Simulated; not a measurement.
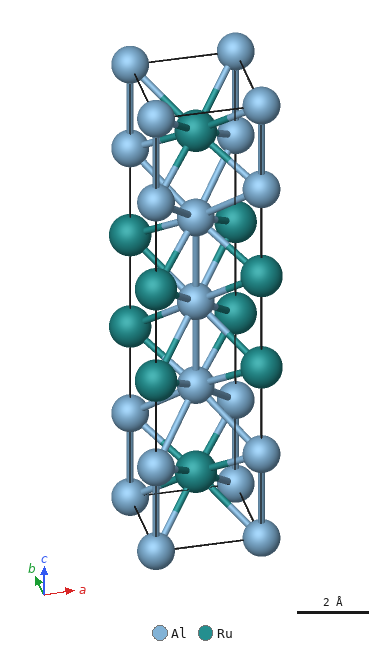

This ball-and-stick model is shown from a general direction. Thin lines show the conventional unit cell, with boundary atoms drawn in all their periodic places.

Al₃Ru₂, space group I4/mmm (No. 139), a = 3.07 Å, b = 3.07 Å, c = 14.25 Å, α = 90.00°, β = 90.00°, γ = 90.00°.

The calculation used an electronic-structure code, DFT PBEsol, scalar-relativistic, plane waves, PAW, with a kinetic-energy cutoff of 420 eV, k-points about 0.13 Å⁻¹ apart, Gaussian smearing of 0.15 eV, no spin polarisation.

Question: Predict the gap.

Answer: No gap: in this calculation bands cross the Fermi level.

Question: What is the pressure at this volume?

Answer: The computed pressure is 0.0 GPa, close to zero.

The structure comes from a structure listed in the Materials Project. Earlier steps of the study, as a rule a relaxation of our own, may have changed the cell and positions, so they can lie some per cent off the listed ones. It went into a calculation with the program.

Run time: a run of the PBEsol single point behind this (5 atoms in its input) needed 33 s of wall time on 2 threads of Arm Neoverse V2, with a peak memory of 1.1 GiB. The host was shared with other jobs. The program was a development build.
